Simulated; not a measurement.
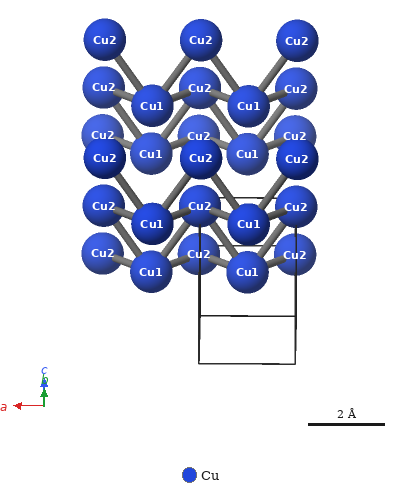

Figure 1. The input geometry (ball-and-stick view of the cell of the calculation, repeated 2 × 2 × 2, seen at an oblique angle; atoms are numbered from 1 in the order of the input). An atom can appear more than once, as a periodic image. Near neighbours in the periodic cell (some may lie outside the picture): Cu has 4 Cu at 2.22 Å.

**Single-point calculation, with input and output: Cu**

System: Cu (P4/nmm, 2 atoms in the cell).
Method: DFT, LDA, plane waves, PAW, no spin polarisation.

The structure derives from an entry of the Crystallography Open Database. Some settings of this run were made unusual or wrong on purpose. Figures and captions count atoms from 1; the log counts them from 0 in places.

## Log
```
Engine: dft, x86_64-unknown-linux-gnu
Pseudopotentials: kind: paw
Pseudopotential: Cu, paw, valence charge 19, recommended cutoff 420 eV (normal), Cu.paw
Functional definition: SPW92
  exchange = slater_x
  correlation = pw_c
Crystal: 2 atoms, lattice volume = 23.621 Å³
Basis set: ecut = 420 eV, 481 PW (Γ)
Bands: 23, of which v1, the nominal top of the filled ones, is band 19 counted from 1 (18 counted from 0)
Symmetry: 16 space group operations
Space group: P4/nmm (ITA 129), of the structure as read, at distance tolerance 2.9e-5 Å
k-points: 440 of 4536
Non-local potential: Cu, projectors of the file, l = 0: 3, l = 1: 2, l = 2: 3, l = 3: 1
PAW form: soft (Blöchl's): semilocal exchange-correlation on the pseudo side does not see the compensation charge
PAW frozen core: Cu, regenerated for the run's functional, and the local potential with it (the file was generated under x = pbe(κ = 0.804, μ = 0.2195149727645171), c = pbe(β = 0.06672455060314922))
PAW one-centre angular grid: Cu, 590 points (default); XC on 64 Gauss nodes
Initial density: superposition of atomic densities (neutral atoms: chi_scale 0, normalization atom), corrected by the library's trained network
Initial wavefunctions: pseudopotential atomic-orbital guess
Functional: x = slater, c = lda
SCF iter   1: F=—  HF=-13110.508892 eV  |F-HF|=—  |Δ(HF+E_count)|=         —  Δρ=2.29e-2  dr2=5.60e-2  ethr=1.77e-3  ⟨swp⟩=5.0  Hψ=36938  notcnv=0
preconditioner: auto → none  [metal: Δε(μ)=0.022 eV  Ē_g=10.812 eV  σ=0.150 eV  W_gap=0.08  n_scr=6 (ndim 8)  ℏωp=35.8 eV  f_vac=0.000  D(μ)=0.62/eV (n_scr^D=2)  sad-step TF]
SCF iter   2: F=—  HF=-13110.495064 eV  |F-HF|=—  |Δ(HF+E_count)|=   1.38e-2  Δρ=4.30e-3  dr2=1.69e-3  ethr=1.47e-4  ⟨swp⟩=2.0  Hψ=18640  notcnv=0  defer=58
SCF iter   3: F=—  HF=-13110.494618 eV  |F-HF|=—  |Δ(HF+E_count)|=   4.46e-4  Δρ=1.67e-3  dr2=2.16e-4  ethr=4.45e-6  ⟨swp⟩=1.2  Hψ=10260  notcnv=0  defer=58
SCF iter   4: F=—  HF=-13110.494535 eV  |F-HF|=—  |Δ(HF+E_count)|=   8.27e-5  Δρ=1.54e-4  dr2=7.66e-6  ethr=5.70e-7  ⟨swp⟩=2.2  Hψ=14747  notcnv=0  defer=58
SCF iter   5: F=—  HF=-13110.494538 eV  |F-HF|=—  |Δ(HF+E_count)|=   2.92e-6  Δρ=6.14e-5  dr2=3.91e-7  ethr=2.02e-8  ⟨swp⟩=2.0  Hψ=14673  notcnv=0  defer=58
SCF iter   6: F=—  HF=-13110.494537 eV  |F-HF|=—  |Δ(HF+E_count)|=   8.65e-7  Δρ=6.96e-6  dr2=5.98e-9  ethr=1.03e-9  ⟨swp⟩=2.1  Hψ=15121  notcnv=0  defer=58
SCF iter   7: F=—  HF=-13110.494537 eV  |F-HF|=—  |Δ(HF+E_count)|=  3.60e-10  Δρ=4.70e-7  dr2=3.11e-11  ethr=1.57e-11  ⟨swp⟩=2.7  Hψ=18595  notcnv=0  defer=58
SCF iter   8: F=—  HF=-13110.494537 eV  |F-HF|=—  |Δ(HF+E_count)|=  5.46e-12  Δρ=3.55e-8  dr2=2.34e-13  ethr=8.17e-14 (applied; sched 1.00e-12)  ⟨swp⟩=2.4  Hψ=18677  notcnv=0  defer=62
SCF iter   9: F=—  HF=-13110.494537 eV  |F-HF|=—  |Δ(HF+E_count)|=  1.82e-12  Δρ=3.06e-9  dr2=1.32e-15  ethr=6.15e-16 (applied; sched 1.00e-12)  ⟨swp⟩=2.4  Hψ=17565  notcnv=0  defer=62
SCF iter  10: F=—  HF=-13110.494537 eV  |F-HF|=—  |Δ(HF+E_count)|=    0.00e0  Δρ=1.45e-10  dr2=1.64e-18  ethr=3.46e-18 (applied; sched 1.00e-12)  ⟨swp⟩=2.0  Hψ=15930  notcnv=0  defer=62
SCF iter  11: F=—  HF=-13110.494537 eV  |F-HF|=—  |Δ(HF+E_count)|=  3.64e-12  Δρ=1.10e-11  dr2=1.57e-20  ethr=9.19e-19 (applied; sched 1.00e-12)  ⟨swp⟩=1.0  Hψ=10058  notcnv=0  defer=62
SCF iter  12: F=-13110.494537 eV  HF=-13110.494537 eV  |F-HF|=1.82e-12  |Δ(HF+E_count)|=  1.82e-12  Δρ=4.82e-12  dr2=2.79e-21  ethr=1.00e-12  ⟨swp⟩=1.6  Hψ=12998  notcnv=0
SCF 1 converged in 12 iterations: F = -13110.494537 eV  dr2 = 2.79e-21
  greatest PAW one-centre occupation: 1.000 electrons in one spin orbital (limit 2), on the Cu atom at site 1 (counted from 0), in its partial waves of l = 0
```

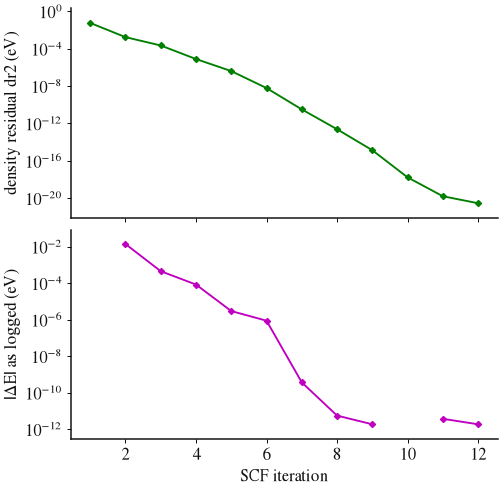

Figure 2. Convergence of the self-consistent field: density residual dr2 and size of the energy change against the SCF iteration. The residual falls at every step.

```
SCF converged after 12 iterations
Free energy (F): -13110.494537 eV
Harris-Foulkes:  -13110.494537 eV  (|F-HF|=1.82e-12)
Internal energy: -13110.487823 eV  (E = F + TS)
E sigma→0 (E₀):  -13110.491180 eV
Entropy (-TS):   -0.006714 eV (-3.357 meV/atom)
Fermi energy:    16.420759 eV
--- Per-component energies (eV) ---
  E_band       = -733.640171
  E_kinetic    = 604.275307
  E_local      = -8595.307421  (includes V_loc(G=0)·N_el)
  E_nonlocal   = 790.518451
  E_hartree    = 3802.401228
  E_xc         = -179.493637
  E_vxc        = -232.817562  (∫ρ·V_xc dr)
  E_paw        = -3187.204901  (= ΣΔE_a)
  E_vpaw       = -905.111924  (= ΣTr[D̂ρ^β])
  E_aug_tail   = 0.000522  (compensation charges beyond the density's cutoff)
  E_ewald      = -6346.576693
  E_core_change = 0.899320  (= ΣΔE_core)
  E_smearing   = -0.006714  (= −TS)
  E_closure    = -0.000000  (closes the sum)
  Σ components = -13110.494537   (vs F -13110.494537, Δ=0.00e0)
--- Forces (eV/Å), atoms counted from 1 ---
  atom   1  Cu    -3.65757672    -0.00000000     0.00000000
  atom   2  Cu     3.65757672     0.00000000     0.00000000
  max |Σ_I F_I| component: 4.44e-16 eV/Å
--- Stress (GPa, compression-positive) ---
        8.936226       0.000000       0.000000
        0.000000      15.064170       0.000000
        0.000000      -0.000000      15.064170
  P = ⅓ Tr σ = 13.0215 GPa (130.215 kbar)
--- Band table (eV; the first three rows and the last of 440) ---
  k-point 0: bands = ["-95.5506", "-95.4828", "-53.3982", "-53.3980", "-53.3980", "-53.2494", "-53.2494", "-53.2379", "6.8236", "11.1601", "11.1712", "13.0414", "13.0414", "13.4936", "13.5538", "13.7586", "14.7053", "14.7053", "14.8803", "19.2362", "22.3183", "29.2540", "29.2540"]
  k-point 1: bands = ["-95.5505", "-95.4828", "-53.3979", "-53.3979", "-53.3977", "-53.2495", "-53.2495", "-53.2384", "6.8799", "11.1584", "11.1794", "13.0495", "13.0495", "13.4958", "13.5440", "13.7375", "14.6882", "14.6882", "14.8778", "18.6355", "23.0448", "29.3359", "29.3359"]
  k-point 2: bands = ["-95.5504", "-95.4829", "-53.3976", "-53.3976", "-53.3964", "-53.2498", "-53.2498", "-53.2400", "7.0469", "11.1478", "11.2029", "13.0728", "13.0728", "13.5022", "13.5161", "13.6710", "14.6395", "14.6395", "14.8707", "17.5467", "24.5182", "29.5767", "29.5767"]
  k-point 439: bands = ["-95.5068", "-95.5068", "-53.4768", "-53.4768", "-53.3082", "-53.3082", "-53.2784", "-53.2784", "11.6467", "11.6467", "11.8835", "11.8835", "13.3072", "13.3072", "14.2270", "14.2270", "14.6858", "14.6858", "20.8121", "20.8121", "24.3353", "24.3353", "24.5508"]
```

This output came from the following input.

## Input file
```yaml
crystal:
  lattice:
    - [0.0, -1.8075, -1.8075]
    - [0.0, 1.8075, -1.8075]
    - [3.615, 0.0, 0.0]
  atoms:
    - { symbol: Cu, position: [0.5, 0.5, 0.5726141079] }
    - { symbol: Cu, position: [0.0, 0.0, -0.0726141079] }
basis:
  ecutwfc: 420
kpoints:
  mp_grid: { grid: [18, 18, 14] }
hamiltonian:
  xc: lda
scf:
  occupations: { method: gaussian, width: 0.15 }
  convergence: { dr2_threshold: 1.0e-20 }
  max_iter: 75
output:
  forces: true
  eigenvalues: true
  stress: true
```

Launched with:
```bash
dft run input.yaml --threads 2 --pin off --max-ram 5120MiB --backend cpu --events-out ev --progress --plain --runs-dir out
```

## What the run reported

```json
{"quantity": "outcome", "value": "converged"}
{"quantity": "space group (tolerance 0.01 Å)", "value": "P4/nmm (129)"}
{"quantity": "electrons treated", "value": "38"}
{"quantity": "free energy", "value": "−13110.4945 eV"}
{"quantity": "Fermi energy", "value": "16.421 eV"}
{"quantity": "gap on the k-point mesh", "value": "none (metallic)"}
{"quantity": "pressure", "value": "13.02 GPa"}
{"quantity": "largest force (length of the vector)", "value": "3.658 eV/Å"}
{"quantity": "hardware", "value": "2 threads of Intel Xeon @ 2.50GHz (Skylake/Cascade Lake), 32 GiB of memory available, shared host"}
{"quantity": "wall time", "value": "9.1 s (CPU time 17 s)"}
{"quantity": "peak memory", "value": "0.51 GiB"}
```

## Remarks

This input holds a deliberate fault: an extremely tight threshold (`scf.convergence.dr2_threshold`). The threshold was met all the same, at the cost of more iterations.
